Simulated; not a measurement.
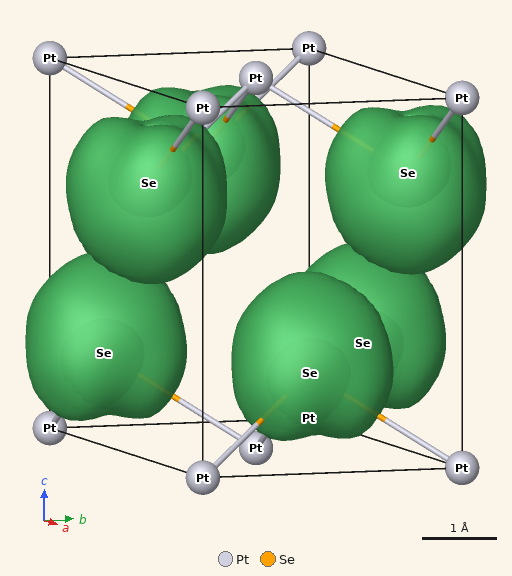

PtSe₂. Isosurface of the electron localisation function at 0.65 (green), seen slightly off an axis. Only the valence region is drawn (cores and ρ < 0.01 e/Å³ removed). Sticks mark near contacts.

Space group C2/m; not relaxed (largest force 1.2 eV/Å); computed pressure about 5 GPa in this cell.

Computed with DFT PBE+D3(BJ), scalar-relativistic, plane waves, PAW.

Q: Identify the bonds, lone pairs and shells in this picture.

A: At this value the surface marks out four regions wrapped around Se (the valence shell of each), counted in one cell of 6 atoms. Regions shared between cells count once. Along the contacts the grid gives the following. Pt–Se (2.45 Å): the ELF is about 0.50 at the midpoint. Pt–Se (2.60 Å): the ELF is about 0.50 at the midpoint.

Q: Metal or insulator at this level of theory?

A: It has no gap at the Fermi level in this calculation; for some compounds with open d or f shells that is a failure of the functional, or of the magnetic order tried, and not a property.

Timing: the PBE+D3(BJ) single point behind this (3 atoms in its input) needed 17 s of wall time on 2 threads of Arm Neoverse V2, with a peak memory of 0.71 GiB. The host was shared, so the time is rough. The program was a development build.
